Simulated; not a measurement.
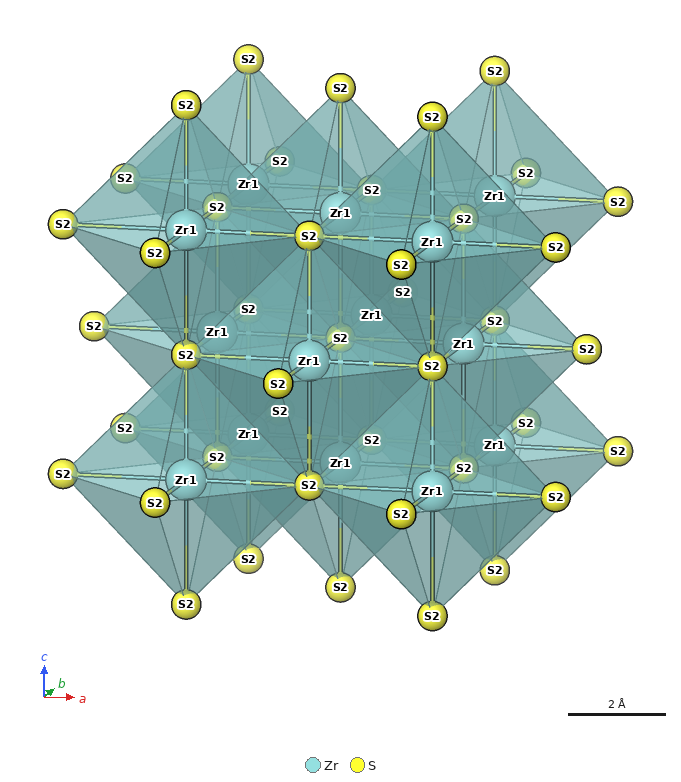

Figure 1. The input geometry of the first run (polyhedral view of the cell 4 times as large as that of the calculation, set on its symmetry axes, seen slightly off an axis; polyhedra are completed across the faces of the cell; atoms are numbered from 1 in the order of the input). An atom can appear more than once, as a periodic image.

## ZrS: a changed input and its effect

System: ZrS (Fm-3m, 2 atoms in the cell).
Method of the first run: DFT PBE, scalar-relativistic, plane waves, PAW, PAW set soft_1, no spin polarisation.

The structure derives from an entry of the Crystallography Open Database. Text and figures count atoms from 1; the logs count them from 0 in places.

Input file, the first run:
```yaml
crystal:
  lattice:
    - [0.0, 2.625, 2.625]
    - [2.625, 0.0, 2.625]
    - [2.625, 2.625, 0.0]
  atoms:
    - { symbol: Zr, position: [0.0, 0.0, 0.0] }
    - { symbol: S, position: [0.5, 0.5, 0.5] }
basis:
  ecutwfc: 420
kpoints:
  mp_grid: { grid: [14, 14, 14] }
hamiltonian:
  xc: pbe
  pseudopotentials: { kind: paw, paw: { folder: soft_1 } }
scf:
  occupations: { method: gaussian, width: 0.1 }
output:
  forces: true
  stress: true
  eigenvalues: true
relax:
  adjacent_minimum: "off"
  f_tol: 0.005
  max_steps: 80
  cell: { stress_tol: 0.05 }
```

Launched with:
```bash
dft run input.yaml --threads 2 --pin off --max-ram 4096MiB --backend cpu --events-out ev --progress --plain --runs-dir out
```

Hardware: 2 threads of Arm Neoverse N1, 98 GiB of memory available, shared host.

Output, shortened to warnings, some set-up lines, iterations and results (the first run):
```
Basis set: ecut = 420 eV, 725 PW (Γ), exchange–correlation on 50×50×50 points (8 copies of the dense FFT grid, shifted against one another)
Symmetry: 48 space group operations
k-points: 104 of 2744
Initial density: superposition of atomic densities (chi_scale 0.1, normalization cell, long waves kept (reshape's long-wave potential 0.00 eV rms))
[...]
SCF iter   1: F=—  HF=-5088.781758 eV  |F-HF|=—  |Δ(HF+E_count)|=         —  Δρ=2.79e-2  dr2=3.05e-1  ethr=3.10e-3  ⟨swp⟩=6.2  Hψ=19060  notcnv=0  defer=7
SCF iter   2: F=—  HF=-5088.718293 eV  |F-HF|=—  |Δ(HF+E_count)|=   6.35e-2  Δρ=1.29e-2  dr2=5.08e-2  ethr=1.70e-3  ⟨swp⟩=2.0  Hψ=2920  notcnv=0  defer=253
SCF iter   3: F=—  HF=-5088.706769 eV  |F-HF|=—  |Δ(HF+E_count)|=   1.15e-2  Δρ=2.80e-3  dr2=2.02e-3  ethr=2.82e-4  ⟨swp⟩=2.1  Hψ=2424  notcnv=0  defer=269
SCF iter   4: F=—  HF=-5088.706696 eV  |F-HF|=—  |Δ(HF+E_count)|=   7.35e-5  Δρ=4.38e-4  dr2=6.92e-5  ethr=1.12e-5  ⟨swp⟩=2.0  Hψ=1872  notcnv=0  defer=269
SCF iter   5: F=—  HF=-5088.706715 eV  |F-HF|=—  |Δ(HF+E_count)|=   1.94e-5  Δρ=1.18e-4  dr2=5.53e-6  ethr=3.84e-7  ⟨swp⟩=2.2  Hψ=1999  notcnv=0  defer=269
[... 17 lines ...]
SCF iter   3: F=—  HF=-5088.708907 eV  |F-HF|=—  |Δ(HF+E_count)|=   1.57e-8  Δρ=3.15e-6  dr2=3.69e-9  ethr=2.38e-10  ⟨swp⟩=2.1  Hψ=2580  notcnv=0
SCF iter   4: F=—  HF=-5088.708907 eV  |F-HF|=—  |Δ(HF+E_count)|=  3.55e-10  Δρ=8.14e-7  dr2=1.18e-10  ethr=2.05e-11  ⟨swp⟩=2.1  Hψ=2302  notcnv=0
SCF iter   5: F=-5088.708907 eV  HF=-5088.708907 eV  |F-HF|=9.09e-12  |Δ(HF+E_count)|=  9.73e-11  Δρ=1.85e-7  dr2=1.11e-11  ethr=1.00e-12  ⟨swp⟩=6.1  Hψ=6636  notcnv=0
SCF 4 converged in 5 iterations: F = -5088.708907 eV  dr2 = 1.11e-11
relax step   4: F+E_penalty+E_count = -5088.70890711 eV  Δ(F+E_penalty+E_count) = +6.015e-5 eV  max|allowed force component| = 2.482e-30 eV/Å  Δτ_max = 0.0000 Å  P = -0.021 …
basis re-selected at this cell: Δ(F+E_penalty+E_count) = +6.015e-5 eV, ΔP = -0.000 GPa vs the last step (what re-selecting the basis moved, of the pressure what is left beyond the Pulay correction that the steps carried, after the strain that the cell walked since its last selection, with what the …
SCF converged after 5 iterations
Free energy (F): -5088.708907 eV
Harris-Foulkes:  -5088.708907 eV  (|F-HF|=9.09e-12)
Internal energy: -5088.701262 eV  (E = F + TS)
E sigma→0 (E₀):  -5088.705085 eV
Entropy (-TS):   -0.007645 eV (-3.823 meV/atom)
Fermi energy:    14.802316 eV
--- Per-component energies (eV) ---
  E_band       = -69.545206
  E_kinetic    = 427.153975
  E_local      = -674.755415  (includes V_loc(G=0)·N_el)
  E_nonlocal   = 108.687916
  E_hartree    = 221.242294
  E_xc         = -246.073160
  E_vxc        = -268.955736  (∫ρ·V_xc dr)
  E_paw        = -3572.563576  (= ΣΔE_a)
  E_vpaw       = -104.160577  (= ΣTr[D̂ρ^β])
  E_aug_tail   = -0.000024  (compensation charges beyond the density's cutoff)
  E_ewald      = -1352.393271
  E_smearing   = -0.007645  (= −TS)
  E_closure    = 0.000000  (closes the sum)
  Σ components = -5088.708907   (vs F -5088.708907, Δ=0.00e0)
--- Forces (eV/Å), atoms counted from 1 ---
  atom   1  Zr    -0.00000000     0.00000000    -0.00000000
  atom   2  S      0.00000000    -0.00000000    -0.00000000
  max |Σ_I F_I| component: 6.34e-30 eV/Å
--- Stress (GPa, compression-positive) ---
       -0.020809      -0.000000      -0.000000
       -0.000000      -0.020809       0.000000
       -0.000000       0.000000      -0.020809
  P = ⅓ Tr σ = -0.0208 GPa (-0.208 kbar)
--- Relaxed structure (3 steps of the walk, 3 accepted, 1 SCFs on fresh bases) ---
  F+E_penalty+E_count = -5088.70890711 eV   max|allowed force component| = 2.482e-30 eV/Å   (the final SCF, on the basis selected at the relaxed cell)
  cell:  # Å, volume = 35.7431 Å³
    - [-2.1018409635694307e-34, 2.6144917855737546, 2.6144917855737546]
    - [2.6144917855737546, 1.910764512335845e-35, 2.6144917855737546]
    - [2.6144917855737546, 2.6144917855737546, -1.1464587074015075e-34]
  atoms:
    - { symbol: Zr, position: [-5.349805401071799e-36, 4.967676443852304e-36, 4.9676764438519795e-36] }
    - { symbol: S, position: [0.5, 0.5, 0.5] }
```

The input of the second run differs as follows (lines with − go, lines with + come):
```diff
-  ecutwfc: 420
+  ecutwfc: "250 eV"
+  ecutrho_ratio: 6
+  dispersion: d3bjatm
```

Predict how the results change.

The total energies belong to different models, so their difference says nothing on which is more stable or more accurate. The volume per atom goes from 17.87 to 17.39 Å³. The SCF takes 41 iterations over all geometry steps against 19.

Output, shortened to warnings, some set-up lines, iterations and results (the second run):
```
Warning: basis.ecutwfc = 250 eV is below the records' recommended 420 eV, and the density's cutoff is lower with it unless basis.ecutrho_ratio is high enough to keep the records' density cutoff: compare with a run at a higher cutoff
Warning: basis.ecutrho_ratio = 6 (ecutrho = 1500 eV) is below the records' recommended 1680 eV
Basis set: ecut = 250 eV, 331 PW (Γ), exchange–correlation on 48×48×48 points (8 copies of the dense FFT grid, shifted against one another)
Symmetry: 48 space group operations
k-points: 104 of 2744
Initial density: superposition of atomic densities (chi_scale 0.1, normalization cell, long waves kept (reshape's long-wave potential 0.00 eV rms))
[...]
SCF iter   1: F=—  HF=-5089.493633 eV  |F-HF|=—  |Δ(HF+E_count)|=         —  Δρ=2.87e-2  dr2=2.96e-1  ethr=3.10e-3  ⟨swp⟩=5.9  Hψ=17104  notcnv=0
SCF iter   2: F=—  HF=-5089.433697 eV  |F-HF|=—  |Δ(HF+E_count)|=   5.99e-2  Δρ=1.38e-2  dr2=5.30e-2  ethr=1.64e-3  ⟨swp⟩=1.9  Hψ=2810  notcnv=0  defer=217
SCF iter   3: F=—  HF=-5089.422054 eV  |F-HF|=—  |Δ(HF+E_count)|=   1.16e-2  Δρ=2.75e-3  dr2=1.87e-3  ethr=2.94e-4  ⟨swp⟩=2.1  Hψ=2326  notcnv=0  defer=272
SCF iter   4: F=—  HF=-5089.421932 eV  |F-HF|=—  |Δ(HF+E_count)|=   1.23e-4  Δρ=4.41e-4  dr2=7.08e-5  ethr=1.04e-5  ⟨swp⟩=1.3  Hψ=1569  notcnv=0  defer=272
SCF iter   5: F=—  HF=-5089.421943 eV  |F-HF|=—  |Δ(HF+E_count)|=   1.06e-5  Δρ=1.20e-4  dr2=5.51e-6  ethr=3.93e-7  ⟨swp⟩=1.6  Hψ=1638  notcnv=0  defer=272
[... 49 lines ...]
SCF iter   3: F=—  HF=-5089.448021 eV  |F-HF|=—  |Δ(HF+E_count)|=   4.78e-9  Δρ=1.19e-6  dr2=2.98e-10  ethr=1.56e-10  ⟨swp⟩=2.0  Hψ=2664  notcnv=0
SCF iter   4: F=—  HF=-5089.448021 eV  |F-HF|=—  |Δ(HF+E_count)|=  5.46e-11  Δρ=3.71e-7  dr2=3.25e-11  ethr=1.00e-12  ⟨swp⟩=6.6  Hψ=6748  notcnv=0
SCF iter   5: F=-5089.448021 eV  HF=-5089.448021 eV  |F-HF|=0.00e0  |Δ(HF+E_count)|=    0.00e0  Δρ=9.77e-8  dr2=3.61e-12  ethr=1.00e-12  ⟨swp⟩=5.0  Hψ=5357  notcnv=0
SCF 9 converged in 5 iterations: F = -5089.448021 eV  dr2 = 3.61e-12
relax step   9: F+E_penalty+E_count = -5089.44802083 eV  Δ(F+E_penalty+E_count) = +1.467e-3 eV  max|allowed force component| = 5.785e-30 eV/Å  Δτ_max = 0.0000 Å  P = -0.010 …
basis re-selected at this cell: Δ(F+E_penalty+E_count) = +1.467e-3 eV, ΔP = -0.007 GPa vs the last step (what re-selecting the basis moved, of the pressure what is left beyond the Pulay correction that the steps carried, after the strain that the cell walked since its last selection, with what the …
SCF converged after 5 iterations
Free energy (F): -5089.448021 eV
Harris-Foulkes:  -5089.448021 eV  (|F-HF|=0.00e0)
Internal energy: -5089.440620 eV  (E = F + TS)
E sigma→0 (E₀):  -5089.444320 eV
Entropy (-TS):   -0.007401 eV (-3.701 meV/atom)
Fermi energy:    15.274353 eV
--- Per-component energies (eV) ---
  E_band       = -61.911276
  E_kinetic    = 428.174151
  E_local      = -657.969579  (includes V_loc(G=0)·N_el)
  E_nonlocal   = 108.725035
  E_hartree    = 216.386843
  E_xc         = -246.513748
  E_vxc        = -269.580043  (∫ρ·V_xc dr)
  E_paw        = -3572.462276  (= ΣΔE_a)
  E_vpaw       = -104.034461  (= ΣTr[D̂ρ^β])
  E_aug_tail   = -0.000030  (compensation charges beyond the density's cutoff)
  E_ewald      = -1364.819614
  E_disp       = -0.961402  (pairwise vdW)
  E_smearing   = -0.007401  (= −TS)
  E_closure    = 0.000000  (closes the sum)
  Σ components = -5089.448021   (vs F -5089.448021, Δ=0.00e0)
--- Forces (eV/Å), atoms counted from 1 ---
  atom   1  Zr     0.00000000    -0.00000000    -0.00000000
  atom   2  S     -0.00000000     0.00000000    -0.00000000
  max |Σ_I F_I| component: 5.13e-30 eV/Å
--- Stress (GPa, compression-positive) ---
       -0.010177       0.000000      -0.000000
        0.000000      -0.010177       0.000000
       -0.000000       0.000000      -0.010177
  P = ⅓ Tr σ = -0.0102 GPa (-0.102 kbar)
--- Relaxed structure (6 steps of the walk, 6 accepted, 3 SCFs on fresh bases) ---
  F+E_penalty+E_count = -5089.44802083 eV   max|allowed force component| = 5.785e-30 eV/Å   (the final SCF, on the basis selected at the relaxed cell)
  cell:  # Å, volume = 34.7756 Å³
    - [2.6651891214783533e-33, 2.590687489246321, 2.590687489246321]
    - [2.590687489246321, 1.0380941546246114e-33, 2.590687489246321]
    - [2.590687489246321, 2.590687489246321, -6.150445217760476e-34]
  atoms:
    - { symbol: Zr, position: [-8.40683705881449e-36, 1.5285158288767513e-35, 3.6684379893070143e-35] }
    - { symbol: S, position: [0.5000000000000001, 0.5000000000000001, 0.5000000000000001] }
```

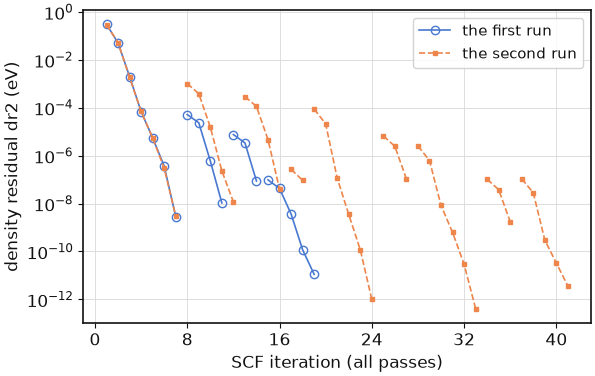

Figure 2. Convergence of the two runs: density residual dr2 against the SCF iteration. A break in a curve parts two SCF passes. The first run takes 19 iterations in all, and the second run takes 41.

The two runs side by side:

```tsv
quantity	the first run	the second run
outcome	converged	converged
free energy per atom (eV)	−2544.3545	−2544.7240
energy per atom, smearing taken to zero (eV)	−2544.3525	−2544.7222
gap on the mesh (eV)	0.00	0.00
pressure (GPa)	−0.02	−0.01
volume per atom (Å³)	17.87	17.39
largest force (eV/Å)	0.000	0.000
SCF iterations	19	41
irreducible k-points	104	104
wall time (shared host)	13 s	16 s
```

For the second run: These settings are looser than, or depart from, a standard set-up, so the numbers are not reference values for this system. Warnings: the cutoff is below the recommended one.
